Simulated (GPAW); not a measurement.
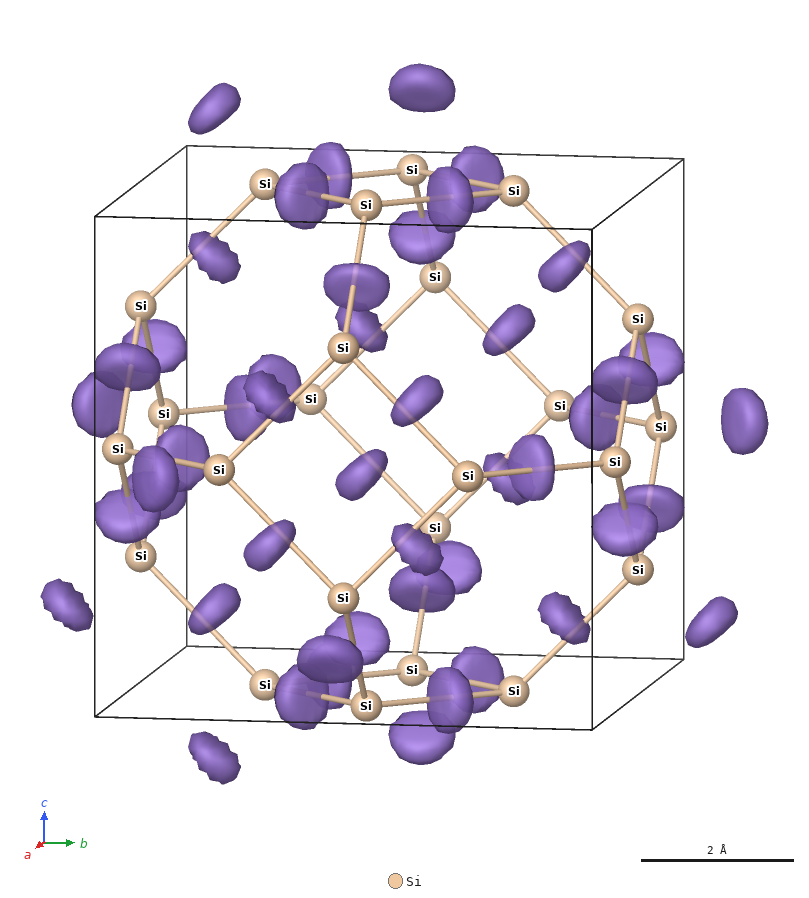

*Si. Isosurface of the electron localisation function at 0.9 (purple), seen slightly off an axis. Core shells and regions of very low density are left out. Sticks mark near contacts.*

Space group Im-3m; a cell that goes back to a database of computed crystals (as listed there, or changed since), not necessarily the ambient phase; computed pressure about 2 GPa in this cell.

Method: GPAW 26.7.0, Kohn-Sham DFT of a periodic cell, PBE, GPAW PAW data sets (gpaw-data 1.2.1).

> What do the ELF domains correspond to?

The surface consists of 24 regions between bonded Si–Si atoms (shared pairs), counted in one cell of 12 atoms. Any copies at cell faces, edges or corners count once.

Values along some short contacts:
Si–Si (2.36 Å): the ELF peaks at about 0.95 between the atoms; localised, covalent bonding.

Time and hardware: the PBE single point behind this (6 atoms in its input) took 48 s on one thread of Intel Xeon Platinum 8488C (Sapphire Rapids). The host was shared, so the time is rough.
